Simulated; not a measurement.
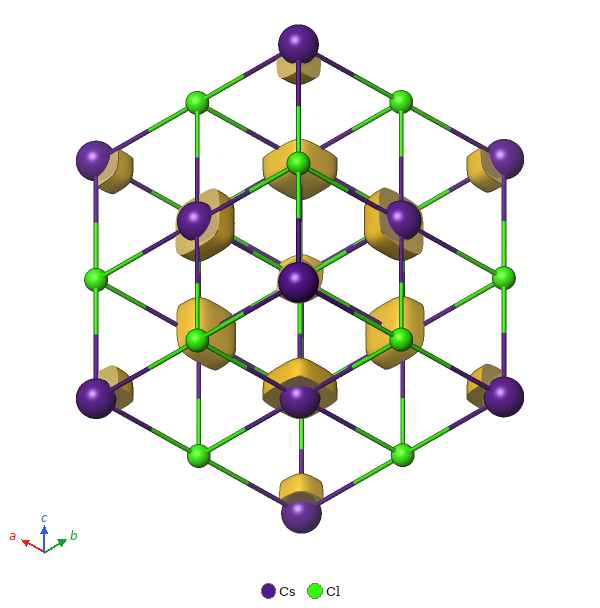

Bond-valence mismatch map for Cs+ in CsCl (Fm-3m): the yellow surface encloses the points where |V − 1| < 0.6 v.u. (1×1×1 cells, view from a free direction). Pale faces close the region where the drawn box cuts it.

At each point the valence sum V of a Cs+ ion is computed from the anions within 5 Å (s = exp((R0 − d)/b), R0 fitted to published crystal structures with b = 0.37 Å; R0: Cs+–Cl 2.781 Å). The other Cs+ ions are ignored. This is an empirical screen for pathways, not an energy calculation.

Origin of the cell: a calculation's input that goes back to an entry of the Crystallography Open Database (an earlier step may have relaxed or displaced it).

```xyz
8
Lattice="7.0200 0.0000 0.0000 0.0000 7.0200 0.0000 0.0000 0.0000 7.0200" Properties=species:S:1:pos:R:3 pbc="T T T"
Cs    0.0000    0.0000    0.0000
Cl    3.5100    0.0000    0.0000
Cs    0.0000    3.5100    3.5100
Cl    3.5100    3.5100    3.5100
Cs    3.5100    0.0000    3.5100
Cl    0.0000    0.0000    3.5100
Cs    3.5100    3.5100    0.0000
Cl    0.0000    3.5100    0.0000
```

Question: How are the low-mismatch regions connected (counting the regions that come within 0.6 Å of a Cs site)?

Answer: No path at this level: the regions are isolated pockets that do not connect across cells.

Question: At which mismatch do paths open?

Answer: No path opens below 0.7 v.u. These are grid estimates, good to about 0.1 v.u.

Question: What is the valence sum at the Cs sites themselves?

Answer: 0.84 v.u., against the formal 1.

Cost: the PBE single point behind this (2 atoms in its input) needed 2.6 s of wall time on one thread of Arm Neoverse N1. The command was `dft run input.yaml --threads 1 --pin off --max-ram 1536MiB --backend cpu --events-out ev --progress --plain --runs-dir out`. The host was shared, and the program was a development build.
